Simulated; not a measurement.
System: CrO₂, space group P4_2/mnm (No. 136).

Structure:
```
CELL_PARAMETERS angstrom
4.39222 0.00000 0.00000
0.00000 4.39222 0.00000
0.00000 0.00000 2.88773
ATOMIC_POSITIONS crystal
Cr 0.00000 0.00000 0.50000
Cr 0.50000 0.50000 0.00000
O 0.19670 0.19670 0.00000
O 0.30330 0.69670 0.50000
O 0.80330 0.80330 0.00000
O 0.69670 0.30330 0.50000
```

Input of one of the runs behind the figure:
```
crystal:
  lattice:
    - [4.3922212211, 0.0, 0.0]
    - [0.0, 4.3922212211, 0.0]
    - [0.0, 0.0, 2.8877275821]
  atoms:
    - { symbol: Cr, position: [0.0, 0.0, 0.5], spin: 1.87 }
    - { symbol: Cr, position: [0.5, 0.5, 0.0], spin: 1.87 }
    - { symbol: O, position: [0.1966953598, 0.1966953598, 0.0] }
    - { symbol: O, position: [0.3033046402, 0.6966953598, 0.5] }
    - { symbol: O, position: [0.8033046402, 0.8033046402, 0.0] }
    - { symbol: O, position: [0.6966953598, 0.3033046402, 0.5] }
basis:
  ecutwfc: 420
kpoints:
  mp_grid: { grid: [8, 8, 12] }
hamiltonian:
  xc: pbesol
scf:
  occupations: { method: gaussian, width: 0.1 }
output:
  forces: true
  stress: true
  eigenvalues: true
  populations: true
magnetization:
  spin_polarized: true
```

Launched with:
```bash
dft run input.yaml --threads 1 --pin off --max-ram 2560MiB --backend cpu --events-out ev --progress --plain --runs-dir out
```

How it was computed, with an electronic-structure code: energy, stress and cell of a relaxed crystal along a series of strains, atoms and what the cell freedom names relaxed within the symmetry; stress is positive in compression; plane waves with PAW datasets, Γ-centred k mesh; energies extrapolated to zero smearing. Level: PBEsol, collinear spin. The state reached is ferromagnetic.

wave cutoff 420 eV; k mesh 8×8×12; occupations Gaussian; smearing width 0.1 eV; strain kind uniaxial along a; cell freedom lengths b and c free, angles held.

Predict the energy change, stress xx, volume change and c/a against strain. The strain takes the values −4.5, −3.0, −1.5, 0.0, 1.5, 3.0, 4.5 %.

The energy rises on both sides of the starting structure, which is therefore a minimum along this path. The energy change is 8.42 meV/atom at strain −4.5 % and 9.35 meV/atom at 4.5 %; the lowest computed point is at strain 0.0 % (0.00 meV/atom). The stress xx falls from 6.41 GPa at strain −4.5 % to −7.74 GPa at 4.5 %, and changes sign near 0.0 %. The volume change rises from −1.44 % at strain −4.5 % to 0.80 % at 4.5 %.

```
strain (%)  energy change (meV/atom)  stress xx (GPa)  volume change (%)     c/a
      -4.5                      8.42             6.41              -1.44  0.6917
      -3.0                      3.70             4.20              -0.86  0.6800
      -1.5                      0.94             2.11              -0.38  0.6686
       0.0                      0.00             0.00               0.00  0.6575
       1.5                      0.98            -2.30               0.29  0.6464
       3.0                      4.01            -4.88               0.54  0.6355
       4.5                      9.35            -7.74               0.80  0.6248
```

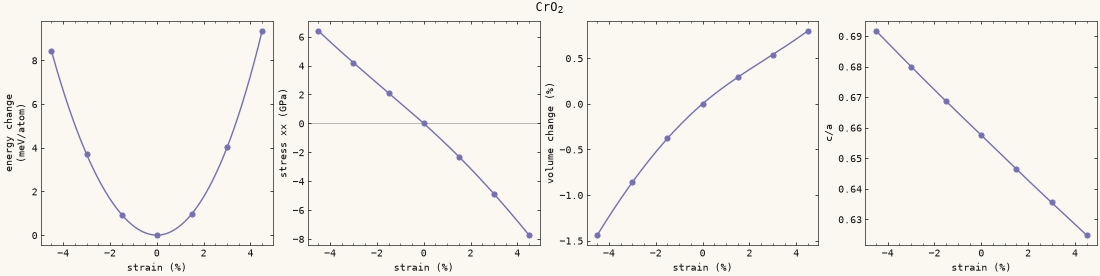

Caveats: another magnetic order may lie lower.

Wall time of the runs with 6 atoms in the input: PBEsol single point, 15 s; PBEsol cell relaxation (6 runs), 2.5 to 3.3 min each. They ran on one thread of Intel Xeon 6975P-C (Granite Rapids). This isn't a like-for-like benchmark. The hosts were shared with other jobs. The program was a development build.
